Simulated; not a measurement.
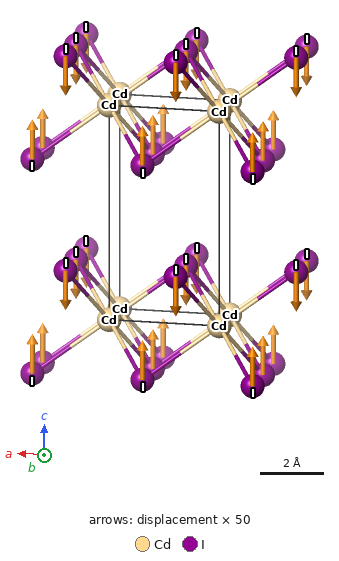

A relaxation of crystalline CdI2 (built on the database structure type). The starting structure is drawn; orange arrows show the displacements (the part carried along by the change of the cell is left out), magnified 50 times.

Style: ball-and-stick. Shown: the cell of the calculation, from a free direction.

Theory: DFT, r2SCAN+rVV10, plane waves, PAW.

The input:
```yaml
crystal:
  lattice:
    - [4.2415978462, 0.0, 0.0]
    - [-2.1207989231, 3.6733314874, 0.0]
    - [0.0, 0.0, 6.8340812236]
  atoms:
    - { symbol: Cd, position: [0.0, 0.0, 0.0] }
    - { symbol: I, position: [0.3333333333, 0.6666666667, 0.2532313898] }
    - { symbol: I, position: [0.6666666667, 0.3333333333, 0.7467686102] }
kpoints:
  mp_grid: { grid: [6, 6, 4] }
hamiltonian:
  xc: r2scan
  dispersion: rvv10
scf:
  occupations: { method: fermi_dirac, width: 0.02 }
relax:
  f_tol: 0.005
  cell: {}
```

Command:
```bash
dft run input.yaml --threads 2 --pin off --max-ram 29491MiB --backend cpu --events-out ev --progress --plain --runs-dir out
```

> Which element moves most?

Iodine: up to 0.025 Å, against 0.000 Å for cadmium.

> Describe the change and its energy.

Over 2 accepted moves (4 points after the start) the energy falls by 0.6 meV per atom. The largest force component goes from 0.076 to 0.0026 eV/Å. The pressure goes from −0.02 to 0.01 GPa. The line search rejected the trial step at point 1 of the run. At 1 point the geometry stayed and the basis and grid were re-selected for the new cell (energy shift of 0.1 meV per atom at most each time). The largest moves relative to the cell, 0.025 Å, are those of I2 and I3. I2 goes along −c. Cd stays in place. Cell: a = b 4.242 → 4.249 Å (+0.2 %), c 6.834 → 6.884 Å (+0.7 %). Volume +1.1 %. The space group stays P-3m1 (No. 164).

Timing: the r2SCAN+rVV10 relaxation behind this (3 atoms in its input) took 32 s on 2 threads of AMD EPYC 7R13 (Zen 3), with a peak memory of 0.94 GiB. The host was shared with other jobs. The program was a development build.
